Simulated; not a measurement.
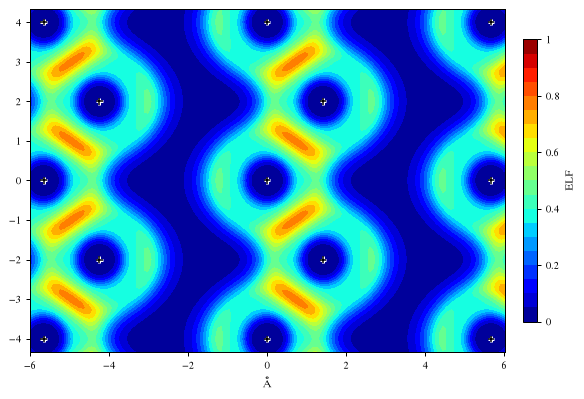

The electron localisation function on a plane through atoms (crosses mark nuclei in the plane).

Method: Kohn-Sham DFT of a periodic cell, PBE, built-in PAW.

Candidates:
A. Ti, a = 2.95 Å, b = 2.95 Å, c = 4.68 Å, α = 90.00°, β = 90.00°, γ = 120.00°. Space group P6₃/mmc.
B. AlAs, a = 5.66 Å, b = 5.66 Å, c = 5.66 Å, α = 90.00°, β = 90.00°, γ = 90.00°. Space group F-43m; computed pressure about 3 GPa in this cell.
C. Ge, a = 5.66 Å, b = 5.66 Å, c = 5.66 Å, α = 90.00°, β = 90.00°, γ = 90.00°. Space group Fd-3m; computed pressure about 4 GPa in this cell.

### Which system is this?

Candidate C: Ge on the (101) plane of the conventional cell, which holds Ge. Ge–Ge (2.45 Å): the ELF peaks at about 0.75 between the atoms: localised, covalent bonding.

Cost: 3 timed runs behind this (PBE single point; inputs of 2 atoms) took 3 to 3.5 s of wall time each, on 2 threads of Intel Xeon at 2.5 GHz (Skylake/Cascade Lake). The hosts were shared, so the times are rough. The program was a development build.
